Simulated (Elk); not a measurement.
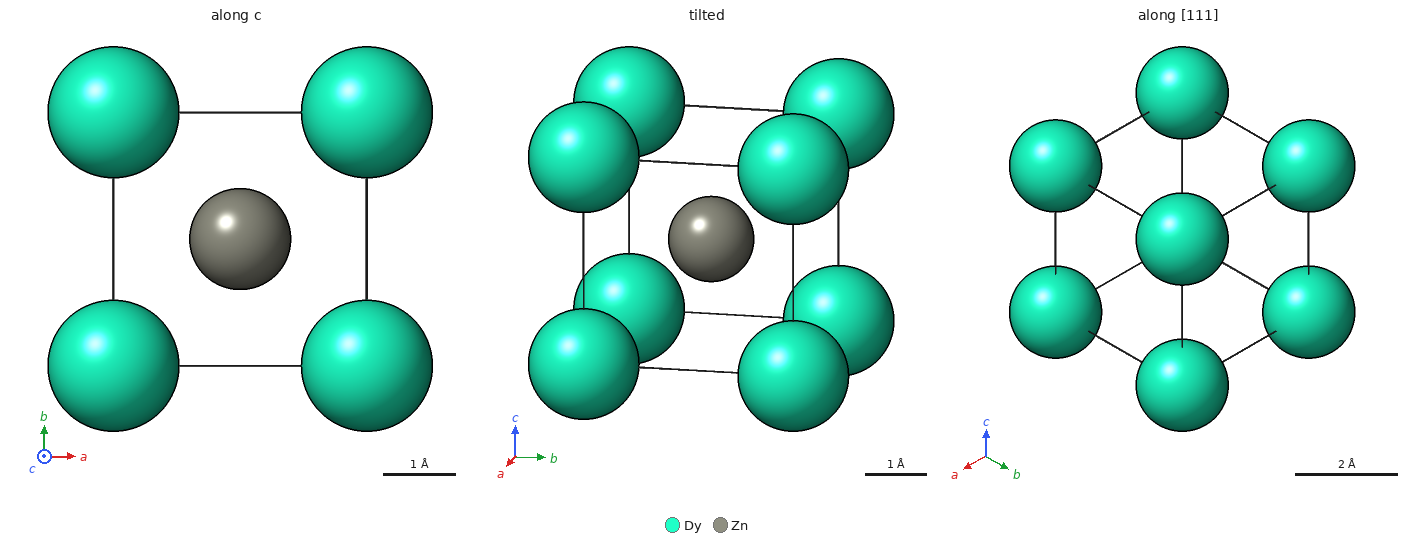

This spheres-only model is shown along the c axis, slightly off an axis and along [111]. The edges of the conventional unit cell are marked.

> Formula?

DyZn. The cell holds 1 Dy, 1 Zn, counting shared atoms by their share.

> To which lattice type does it belong?

Primitive cubic.

> Name the space group.

Pm-3m (No. 221), with Dy on 1a and Zn on 1b.

> Name the structure type.

Caesium chloride (CsCl, B2) type.

Origin of the cell: a structure listed in the Materials Project. Earlier steps of the study may have refined or changed the cell and positions. It was set up as input for a calculation with Elk.

The Elk run behind this (2 atoms in its input) was stopped at its time limit after 4.5 min of wall time on one thread (processor not recorded).
